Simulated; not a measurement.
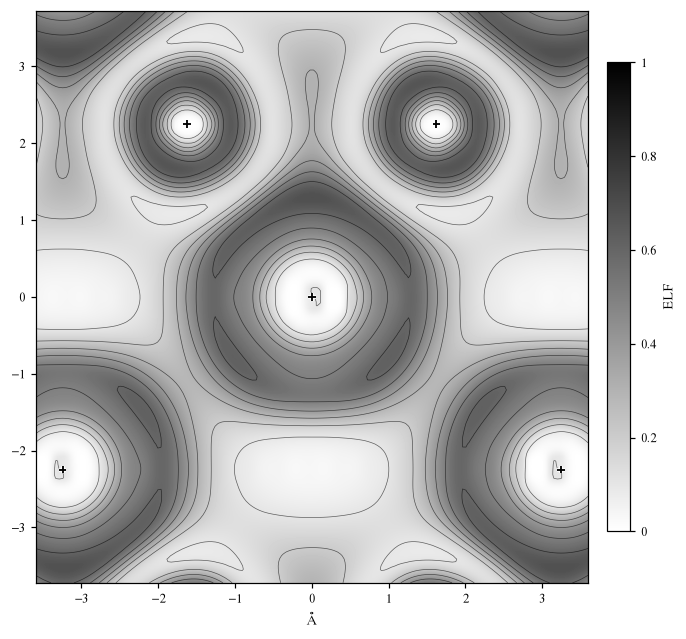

The electron localisation function on a plane through atoms (crosses mark nuclei in the plane).

These are results of an electronic-structure code, Kohn-Sham DFT of a periodic cell, PBEsol, built-in PAW, not measurements.

Candidates:
A. Ta, a = 4.25 Å, b = 4.25 Å, c = 4.25 Å, α = 90.00°, β = 90.00°, γ = 90.00°. Space group Fm-3m; computed pressure about −9 GPa in this cell.
B. AlFe₃, a = 4.08 Å, b = 4.08 Å, c = 5.66 Å, α = 90.00°, β = 90.00°, γ = 90.00°. Space group I4/mmm; a cell that goes back to a database of computed crystals (as listed there, or changed since), not necessarily the ambient phase; computed pressure about −7 GPa in this cell; spin-polarised.
C. TiTe, a = 3.89 Å, b = 3.89 Å, c = 6.49 Å, α = 90.00°, β = 90.00°, γ = 120.00°. Space group P6₃/mmc.

Which system is this?

Answer. Candidate C: TiTe on the (110) plane of the conventional cell, which holds Te and Ti. Ti–Te (2.77 Å): the ELF is about 0.50 at the midpoint.

Wall times: PBEsol single point (2 runs), 2.3 to 3.7 s each; PBEsol band structure (4 atoms), 62 s. They ran on one thread of Intel Xeon at 2.3 GHz. This isn't a like-for-like benchmark. The hosts were shared, and the program was a development build.
